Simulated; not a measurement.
Structure data:

```xyz
8
Lattice="4.4380 0.0000 0.0000 0.0000 4.4380 0.0000 0.0000 0.0000 4.4380" Properties=species:S:1:pos:R:3 pbc="T T T"
Nb    2.2190    0.0000    0.0000
N     0.0000    0.0000    0.0000
Nb    2.2190    2.2190    2.2190
N     0.0000    2.2190    2.2190
Nb    0.0000    0.0000    2.2190
N     2.2190    0.0000    2.2190
Nb    0.0000    2.2190    0.0000
N     2.2190    2.2190    0.0000
```

Question: What crystal do these data define?

Answer: Chemical formula NbN. Space group: Fm-3m (No. 225). Lattice: face-centred cubic. The structure is of the kind named rock salt (NaCl type). The cell comprises 4 formula units: 4 Nb, 4 N. The Nb atoms are each bonded to six N in an octahedral arrangement at 2.22 Å. Each N is bonded to six Nb in an octahedral arrangement at 2.22 Å. Some metal-metal contacts may not be counted. The bonds build a three-dimensional framework.

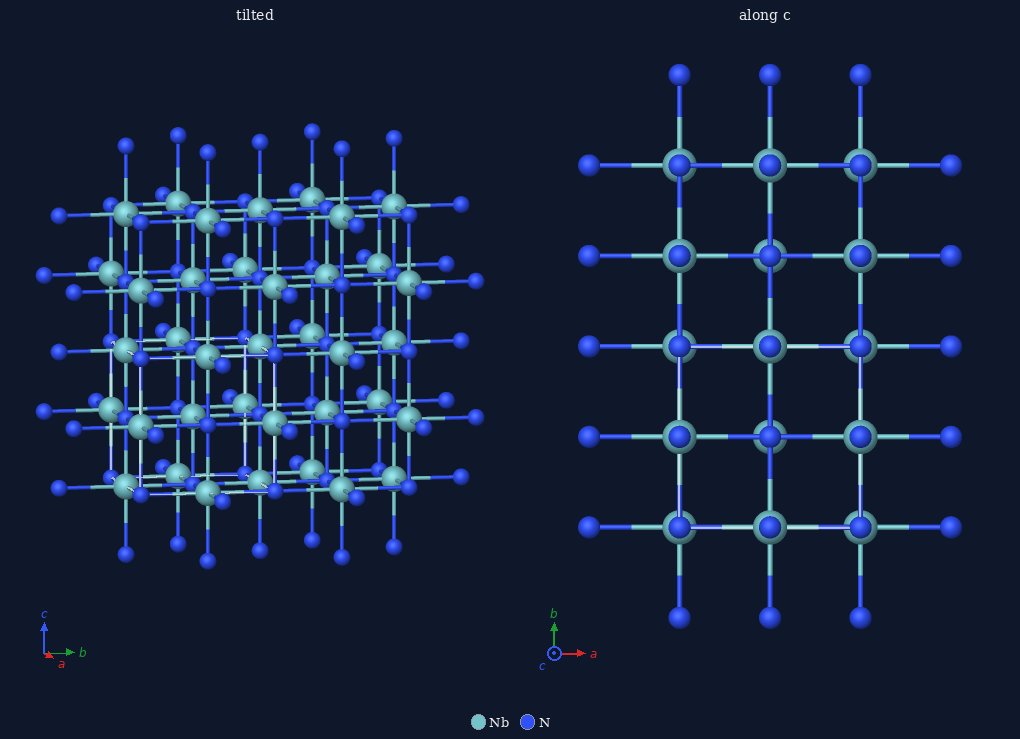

Ball-and-stick drawing of the structure, looking slightly off an axis and along the c axis. The structure is repeated 1×2×2 times; solid lines mark one conventional unit cell. A few atoms beyond the faces are included. Colours: niobium teal, nitrogen blue.

It derives from a structure as deposited in the Crystallography Open Database. Earlier steps of the study may have refined or changed the cell and positions. It went into a calculation with the program.

The PBE phonon run behind this needed 30 s on one thread of Intel Xeon at 2.7 GHz, with a peak memory of 0.64 GiB. Command: `dft run input.yaml --threads 1 --pin off --max-ram 3072MiB --backend cpu --events-out ev --progress --plain --runs-dir out`. The host was shared, so the time is rough. The program was a development build.
